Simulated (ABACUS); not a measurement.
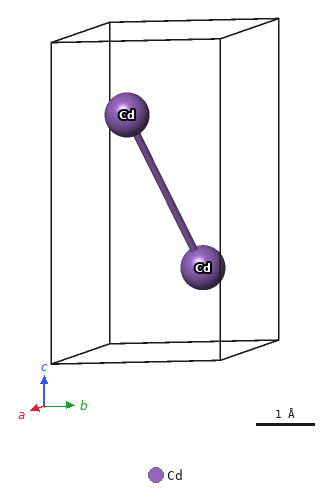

The input geometry (ball-and-stick view of the cell of the calculation, seen slightly off an axis).

**Cd: band-structure run**

The run: band-structure run of Cd (2 atoms in the cell). Method and program: Kohn-Sham DFT of a periodic cell, PBEsol, unnamed-code NC PBE, no spin polarisation (ABACUS 3.10.1).

The structure derives from an entry of the Crystallography Open Database. It belongs to a series of runs on one base structure; here: bands on the converged density.

The program's output:
```
ABACUS v3.10.1

               Atomic-orbital Based Ab-initio Computation at UStc

 ------------------------------------------------------------------------------------

 READING GENERAL INFORMATION
                           global_out_dir = OUT.Cd/
                           global_in_card = INPUT
                               pseudo_dir = ./
                              orbital_dir =
                                    DSIZE = 4
                                    GSIZE = 1

 READING UNITCELL INFORMATION
                                    ntype = 1
                  lattice constant (Bohr) = 1.88973
              lattice constant (Angstrom) = 1

 READING ATOM TYPE 1
                               atom label = Cd
                      L=0, number of zeta = 1
                      L=1, number of zeta = 1
                      L=2, number of zeta = 1
             number of atom for this type = 2

                        TOTAL ATOM NUMBER = 2
DIRECT COORDINATES
    atom                   x                   y                   z     mag                  vx                  vy                  vz
taud_Cd1            0.6666666667        0.3333333333        0.7500000000  0.0000        0.0000000000        0.0000000000        0.0000000000
taud_Cd2            0.3333333333        0.6666666667        0.2500000000  0.0000        0.0000000000        0.0000000000        0.0000000000

                          Volume (Bohr^3) = 291.33
                             Volume (A^3) = 43.1706

 Lattice vectors: (Cartesian coordinate: in unit of a_0)
             +2.97887                  +0                  +0
             -1.48944            +2.57978                  +0
                   +0                  +0            +5.61765
 Reciprocal vectors: (Cartesian coordinate: in unit of 2 pi/a_0)
            +0.335698           +0.193815                  -0
                   -0            +0.38763                  -0
                   +0                  -0            +0.17801
 The esolver type has been set to : ksdft_pw

                PAO radial cut off (Bohr) = 10

 Read in pseudopotential file is Cd.upf
                     pseudopotential type = NC
          exchange-correlation functional = PBE
                 nonlocal core correction = 1
                        valence electrons = 20
                                     lmax = 3
                           number of zeta = 4
                     number of projectors = 7
                           L of projector = 0
                           L of projector = 0
                           L of projector = 1
                           L of projector = 1
                           L of projector = 2
                           L of projector = 2
                           L of projector = 3
 XC functional updated to : pbesol
          exchange-correlation functional = PBESOL
     initial pseudo atomic orbital number = 20

 SETUP THE ELECTRONS NUMBER
            electron number of element Cd = 20
      total electron number of element Cd = 40
            AUTOSET number of electrons:  = 40
                           occupied bands = 20
                                   NBANDS = 30
                                   NLOCAL = 18

%%%%%%%%%%%%%%%%%%%%%%%%%%%%%%%%%%%%%%%%%%%%%%%%%%%%%%%%%%%%%%%%%%%%%%%%%%%%%%%%%%%%%%%%%%%%%%%%%%%%%%%%%%
 Warning: the number of valence electrons in pseudopotential > 12 for Cd: [Kr] 4d10 5s2
 Pseudopotentials with additional electrons can yield (more) accurate outcomes, but may be less efficient.
 If you're confident that your chosen pseudopotential is appropriate, you can safely ignore this warning.
%%%%%%%%%%%%%%%%%%%%%%%%%%%%%%%%%%%%%%%%%%%%%%%%%%%%%%%%%%%%%%%%%%%%%%%%%%%%%%%%%%%%%%%%%%%%%%%%%%%%%%%%%%

 SETUP THE PLANE WAVE BASIS
 energy cutoff for charge/potential (unit:Ry) = 316
            fft grid for charge/potential = [ 32, 32, 64 ]
                        fft grid division = [ 1, 1, 1 ]
        big fft grid for charge/potential = [ 32, 32, 64 ]
                                     nbxx = 65536
                                     nrxx = 65536

 SETUP PLANE WAVES FOR CHARGE/POTENTIAL
                    number of plane waves = 27577
                         number of sticks = 685

 PARALLEL PW FOR CHARGE/POTENTIAL
     PROC   COLUMNS(POT)             PW
        1            685          27577
 --------------- sum -------------------
        1            685          27577
                            number of |g| = 1359
                                  max |g| = 28.5623
                                  min |g| = 0

----------- Double Check Mixing Parameters Begin ------------
mixing_type: broyden
mixing_beta: 0.7
mixing_gg0: 1
mixing_gg0_min: 0.1
mixing_ndim: 8
----------- Double Check Mixing Parameters End ------------

 SETUP K-POINTS
                                    nspin = 1
                                   nkstot = 93
K-POINTS DIRECT COORDINATES
 KPOINTS    DIRECT_X    DIRECT_Y    DIRECT_Z  WEIGHT
       1  0.00000000  0.00000000  0.00000000  1.0000
       2  0.05000000  0.00000000  0.00000000  1.0000
       3  0.10000000  0.00000000  0.00000000  1.0000
       4  0.15000000  0.00000000  0.00000000  1.0000
       5  0.20000000  0.00000000  0.00000000  1.0000
       6  0.25000000  0.00000000  0.00000000  1.0000
       7  0.30000000  0.00000000  0.00000000  1.0000
       8  0.35000000  0.00000000  0.00000000  1.0000
       9  0.40000000  0.00000000  0.00000000  1.0000
      10  0.45000000  0.00000000  0.00000000  1.0000
      11  0.50000000  0.00000000  0.00000000  1.0000
      12  0.48333333  0.03333333  0.00000000  1.0000
      13  0.46666667  0.06666667  0.00000000  1.0000
      14  0.45000000  0.10000000  0.00000000  1.0000
      15  0.43333333  0.13333333  0.00000000  1.0000
      16  0.41666666  0.16666666  0.00000000  1.0000
      17  0.40000000  0.20000000  0.00000000  1.0000
      18  0.38333333  0.23333333  0.00000000  1.0000
      19  0.36666666  0.26666666  0.00000000  1.0000
      20  0.35000000  0.30000000  0.00000000  1.0000
      21  0.33333333  0.33333333  0.00000000  1.0000
      22  0.30000000  0.30000000  0.00000000  1.0000
      23  0.26666666  0.26666666  0.00000000  1.0000
      24  0.23333333  0.23333333  0.00000000  1.0000
      25  0.20000000  0.20000000  0.00000000  1.0000
      26  0.16666666  0.16666666  0.00000000  1.0000
      27  0.13333333  0.13333333  0.00000000  1.0000
      28  0.10000000  0.10000000  0.00000000  1.0000
      29  0.06666667  0.06666667  0.00000000  1.0000
      30  0.03333333  0.03333333  0.00000000  1.0000
[... 63 further k points ...]

           k-point number in this process = 24
       minimum distributed K point number = 23

[... K-POINTS CARTESIAN COORDINATES: 24 rows ...]

[... K-POINTS DIRECT COORDINATES: 24 rows ...]

 SETUP PLANE WAVES FOR WAVE FUNCTIONS
     energy cutoff for wavefunc (unit:Ry) = 79
              fft grid for wave functions = [ 32, 32, 64 ]
                    number of plane waves = 4383
                         number of sticks = 199

 PARALLEL PW FOR WAVE FUNCTIONS
     PROC   COLUMNS(POT)             PW
        1            199           4383
 --------------- sum -------------------
        1            199           4383

 SETUP NONLOCAL PSEUDOPOTENTIALS IN PLANE WAVE BASIS
 Cd non-local projectors:
 projector 1 L=0
 projector 2 L=0
 projector 3 L=1
 projector 4 L=1
 projector 5 L=2
 projector 6 L=2
 projector 7 L=3
      TOTAL NUMBER OF NONLOCAL PROJECTORS = 50

 Init Non-Local PseudoPotential table :
 Init Non-Local-Pseudopotential done.

                                     npwx = 3488

 Make real space PAO into reciprocal space.
       max mesh points in Pseudopotential = 1001
     dq(describe PAO in reciprocal space) = 0.01
                                    max q = 1071

 number of pseudo atomic orbitals for Cd is 4
WARNING: norm of atomic wavefunction # 4 of atomic type Cd is 0.999939, renormalized

 -------------------------------------------
 NONSELF-CONSISTENT
 -------------------------------------------
                                 init_chg = file
 try to read charge from file
 Read in the charge density: OUT.Cd//Cd-CHARGE-DENSITY.restart

 PW ALGORITHM --------------- ION=   1  ELEC=   1--------------------------------

 k(1/93) Iter steps (avg)=13 threshold=1e-07

 k(2/93) Iter steps (avg)=16 threshold=1e-07

 k(3/93) Iter steps (avg)=14 threshold=1e-07

 k(4/93) Iter steps (avg)=13 threshold=1e-07

 k(5/93) Iter steps (avg)=12 threshold=1e-07

 k(6/93) Iter steps (avg)=12 threshold=1e-07
 k(7/93) Iter steps (avg)=12 threshold=1e-07
 k(8/93) Iter steps (avg)=12 threshold=1e-07
 k(9/93) Iter steps (avg)=12 threshold=1e-07
 k(10/93) Iter steps (avg)=14 threshold=1e-07
 k(11/93) Iter steps (avg)=12 threshold=1e-07
 k(12/93) Iter steps (avg)=13 threshold=1e-07
 k(13/93) Iter steps (avg)=13 threshold=1e-07

 k(14/93) Iter steps (avg)=13 threshold=1e-07

 k(15/93) Iter steps (avg)=13 threshold=1e-07
 k(16/93) Iter steps (avg)=13 threshold=1e-07

 k(17/93) Iter steps (avg)=13 threshold=1e-07

 k(18/93) Iter steps (avg)=18 threshold=1e-07
 k(19/93) Iter steps (avg)=17 threshold=1e-07
 k(20/93) Iter steps (avg)=17 threshold=1e-07
 k(21/93) Iter steps (avg)=17 threshold=1e-07
 k(22/93) Iter steps (avg)=32 threshold=1e-07
 k(23/93) Iter steps (avg)=17 threshold=1e-07
 k(24/93) Iter steps (avg)=17 threshold=1e-07
[... levels at 24 k points of this process ...]

 Density error is 0.00000000000
                          Error Threshold = 1.00000000000e-07
----------------------------------------------------------
     Energy           Rydberg                 eV
----------------------------------------------------------
 E_KohnSham     -699.8910313754      -9522.5060058028
 E_KS(sigma->0) -699.8904350531      -9522.4978924211
 E_Harris       -699.8910313754      -9522.5060058028
 E_band         -57.7317829999       -785.4812044979
 E_one_elec     -358.3656888950      -4875.8153366673
 E_Hartree      192.3072266118       2616.4740484975
 E_xc           -96.1739667508       -1308.5139470735
 E_Ewald        -437.6574096967      -5954.6345437962
 E_entropy(-TS) -0.0011926447        -0.0162267633
 E_descf        0.0000000000         0.0000000000
 E_exx          0.0000000000         0.0000000000
 E_Fermi        1.0881903751         14.8055896098
----------------------------------------------------------

 charge density convergence is achieved
 final etot is -9522.5060058 eV
 EFERMI = 14.805589610 eV

 STATE ENERGY(eV) AND OCCUPATIONS    NSPIN == 1
 1/24 kpoint (Cartesian) = 0.0000 0.0000 0.0000 (3397 pws)
       1       -88.2977      0.0215054
       2       -88.2966      0.0215054
       3       -49.3711      0.0215054
       4       -49.3516      0.0215054
       5       -49.3221      0.0215054
       6       -49.3221      0.0215054
       7       -49.3199      0.0215054
       8       -49.3199      0.0215054
       9        4.85642      0.0215054
      10        5.12584      0.0215054
      11        5.51254      0.0215054
      12        5.51254      0.0215054
      13        5.56445      0.0215054
      14        5.56445      0.0215054
      15        5.79774      0.0215054
      16        6.03513      0.0215054
      17        6.03513      0.0215054
      18        6.29043      0.0215054
      19        6.29043      0.0215054
      20        11.6098      0.0215054
      21        11.6573      0.0215054
      22        24.9955        0.00000
      23        28.4110        0.00000
      24        29.3422        0.00000
      25        29.3422        0.00000
      26        29.5436        0.00000
      27        29.5967        0.00000
      28        31.1155        0.00000
      29        31.1155        0.00000
      30        33.3109        0.00000

 2/24 kpoint (Cartesian) = 0.016785 0.0096908 0.0000 (3399 pws)
       1       -88.2976      0.0215054
       2       -88.2965      0.0215054
       3       -49.3708      0.0215054
       4       -49.3515      0.0215054
       5       -49.3233      0.0215054
       6       -49.3224      0.0215054
       7       -49.3212      0.0215054
       8       -49.3203      0.0215054
       9        4.88351      0.0215054
      10        5.15343      0.0215054
      11        5.50205      0.0215054
      12        5.53596      0.0215054
      13        5.55467      0.0215054
      14        5.58705      0.0215054
      15        5.84861      0.0215054
      16        6.01603      0.0215054
      17        6.02668      0.0215054
      18        6.25486      0.0215054
      19        6.29102      0.0215054
      20        11.6925      0.0215054
      21        11.7102      0.0215054
      22        25.0807        0.00000
      23        27.8498        0.00000
      24        28.5609        0.00000
      25        28.7788        0.00000
      26        29.5287        0.00000
      27        29.9676        0.00000
      28        31.6533        0.00000
      29        31.6539        0.00000
      30        32.2622        0.00000

 3/24 kpoint (Cartesian) = 0.033570 0.019382 0.0000 (3411 pws)
       1       -88.2973      0.0215054
       2       -88.2962      0.0215054
       3       -49.3701      0.0215054
       4       -49.3515      0.0215054
       5       -49.3271      0.0215054
       6       -49.3250      0.0215054
       7       -49.3234      0.0215054
       8       -49.3212      0.0215054
       9        4.95583      0.0215054
      10        5.21658      0.0215054
      11        5.47565      0.0215054
      12        5.53112      0.0215054
      13        5.60453      0.0215054
      14        5.65316      0.0215054
      15        5.95637      0.0215054
      16        6.00296      0.0215054
      17        6.01772      0.0215054
      18        6.16223      0.0215054
      19        6.29196      0.0215054
      20        11.8017      0.0215054
      21        12.0010      0.0215054
      22        25.3316        0.00000
      23        26.1451        0.00000
      24        27.8069        0.00000
      25        28.2612        0.00000
      26        29.4459        0.00000
      27        30.1787        0.00000
      28        30.5836        0.00000
      29        31.5218        0.00000
      30        31.8535        0.00000

 4/24 kpoint (Cartesian) = 0.050355 0.029072 0.0000 (3420 pws)
       1       -88.2968      0.0215054
       2       -88.2958      0.0215054
       3       -49.3690      0.0215054
       4       -49.3514      0.0215054
       5       -49.3328      0.0215054
       6       -49.3308      0.0215054
       7       -49.3250      0.0215054
       8       -49.3226      0.0215054
       9        5.03672      0.0215054
      10        5.27741      0.0215054
      11        5.42842      0.0215054
      12        5.54146      0.0215054
      13        5.71318      0.0215054
      14        5.75780      0.0215054
      15        5.84979      0.0215054
      16        5.96796      0.0215054
      17        6.04771      0.0215054
      18        6.29159      0.0215054
      19        6.33281      0.0215054
      20        11.9946      0.0215054
      21        12.4570      0.0215054
      22        24.2825    1.04028e-84
      23        25.7261        0.00000
      24        26.8167        0.00000
      25        27.9706        0.00000
      26        28.8125        0.00000
      27        28.9463        0.00000
      28        29.9768        0.00000
      29        30.9542        0.00000
      30        31.3838        0.00000

 5/24 kpoint (Cartesian) = 0.067140 0.038763 0.0000 (3440 pws)
       1       -88.2962      0.0215054
       2       -88.2953      0.0215054
       3       -49.3675      0.0215054
       4       -49.3513      0.0215054
       5       -49.3402      0.0215054
       6       -49.3381      0.0215054
       7       -49.3270      0.0215054
       8       -49.3244      0.0215054
       9        5.05500      0.0215054
      10        5.29970      0.0215054
      11        5.41474      0.0215054
      12        5.61969      0.0215054
      13        5.70150      0.0215054
      14        5.85346      0.0215054
      15        5.89271      0.0215054
      16        5.92631      0.0215054
      17        5.93956      0.0215054
      18        6.28885      0.0215054
      19        6.80550      0.0215054
      20        12.2869      0.0215054
      21        13.0498      0.0215054
      22        22.4201    1.56353e-68
      23        25.8842        0.00000
      24        26.1293        0.00000
      25        26.9862        0.00000
      26        27.5181        0.00000
      27        27.9979        0.00000
      28        29.9671        0.00000
      29        30.1490        0.00000
      30        30.8014        0.00000

 6/24 kpoint (Cartesian) = 0.083924 0.048454 0.0000 (3460 pws)
       1       -88.2955      0.0215054
       2       -88.2947      0.0215054
       3       -49.3658      0.0215054
       4       -49.3513      0.0215054
       5       -49.3483      0.0215054
       6       -49.3463      0.0215054
       7       -49.3292      0.0215054
       8       -49.3265      0.0215054
       9        5.00196      0.0215054
      10        5.22385      0.0215054
      11        5.51610      0.0215054
      12        5.53830      0.0215054
      13        5.74601      0.0215054
      14        5.84114      0.0215054
      15        5.88247      0.0215054
      16        6.01355      0.0215054
      17        6.04661      0.0215054
      18        6.28370      0.0215054
      19        7.43131      0.0215054
      20        12.6965      0.0215054
      21        13.7545      0.0215054
      22        20.6015    9.77519e-53
      23        25.0402        0.00000
      24        25.2416        0.00000
      25        25.4881        0.00000
      26        27.3477        0.00000
      27        27.7756        0.00000
      28        29.4594        0.00000
      29        29.8249        0.00000
      30        30.1012        0.00000

[... levels at 18 further k points ...]

 --------------------------------------------
 !FINAL_ETOT_IS -9522.506005802790 eV
 --------------------------------------------

 Output bands in file: OUT.Cd/BANDS_1.dat
```

Standard output:
```
ABACUS v3.10.1

               Atomic-orbital Based Ab-initio Computation at UStc

 dft_functional readin is: pbesol
 dft_functional in pseudopot file is: PBE
 Please make sure this is what you need

%%%%%%%%%%%%%%%%%%%%%%%%%%%%%%%%%%%%%%%%%%%%%%%%%%%%%%%%%%%%%%%%%%%%%%%%%%%%%%%%%%%%%%%%%%%%%%%%%%%%%%%%%
 Warning: the number of valence electrons in pseudopotential > 12 for Cd: [Kr] 4d10 5s2
 Pseudopotentials with additional electrons can yield (more) accurate outcomes, but may be less efficient.
 If you're confident that your chosen pseudopotential is appropriate, you can safely ignore this warning.
%%%%%%%%%%%%%%%%%%%%%%%%%%%%%%%%%%%%%%%%%%%%%%%%%%%%%%%%%%%%%%%%%%%%%%%%%%%%%%%%%%%%%%%%%%%%%%%%%%%%%%%%%

 UNIFORM GRID DIM        : 32 * 32 * 64
 UNIFORM GRID DIM(BIG)   : 32 * 32 * 64
 ---------------------------------------------------------
 ---------------------------------------------------------
 SPIN    KPOINTS         PROCESSORS  THREADS
 1       93              4           4
 ---------------------------------------------------------
 Use plane wave basis
 ---------------------------------------------------------
 ELEMENT NATOM       XC
 Cd      2
 ---------------------------------------------------------
 Initial plane wave basis and FFT box
 ---------------------------------------------------------
 -------------------------------------------
 NONSELF-CONSISTENT :
 -------------------------------------------
 START CHARGE      : file
 ITER       ETOT/eV          EDIFF/eV         DRHO     TIME/s
 DA1     -9.52250601e+03   0.00000000e+00   0.0000e+00   9.10
```

The run was set up as follows.

Input:
```
INPUT_PARAMETERS
suffix              Cd
calculation         nscf
basis_type          pw
pseudo_dir          ./
symmetry            -1
dft_functional      pbesol
ecutwfc             79.0
pseudo_rcut         10
nspin               1
nbands              30
ks_solver           dav
smearing_method     fd
smearing_sigma      0.00367493
scf_thr             1e-08
scf_nmax            100
mixing_type         broyden
mixing_beta         0.7
init_chg            file
pw_diag_thr         1e-07
out_band            1
kpar                4
```

File STRU:
```
ATOMIC_SPECIES
Cd 112.4140 Cd.upf

LATTICE_CONSTANT
1.8897261246

LATTICE_VECTORS
2.9788700000 0.0000000000 0.0000000000
-1.4894350000 2.5797770946 0.0000000000
0.0000000000 0.0000000000 5.6176500000

ATOMIC_POSITIONS
Direct

Cd
0.0
2
0.6666666667 0.3333333333 0.7500000000 1 1 1
0.3333333333 0.6666666667 0.2500000000 1 1 1
```

File KPT:
```
K_POINTS
12
Line
0.00000000 0.00000000 0.00000000 10 // G
0.50000000 0.00000000 0.00000000 10 // M
0.33333333 0.33333333 0.00000000 10 // K
0.00000000 0.00000000 0.00000000 10 // G
0.00000000 0.00000000 0.50000000 10 // A
0.50000000 0.00000000 0.50000000 10 // L
0.33333333 0.33333333 0.50000000 10 // H
0.00000000 0.00000000 0.50000000 1 // A
0.50000000 0.00000000 0.50000000 10 // L
0.50000000 0.00000000 0.00000000 1 // M
0.33333333 0.33333333 0.00000000 10 // K
0.33333333 0.33333333 0.50000000 1 // H
```

Command:
```bash
OMP_NUM_THREADS=1 mpirun -np 4 abacus > log
```

Key numbers:

- outcome: converged
- space group (tolerance 0.01 Å): P6₃/mmc (194)
- electrons treated: 40
- Fermi energy of the self-consistent step: 14.669 eV
- hardware: 4 threads of Intel Xeon @ 2.50GHz (Skylake/Cascade Lake), 16 GiB of memory available, shared host
- wall time: 10 s (CPU time 39 s)
- peak memory: 0.48 GiB
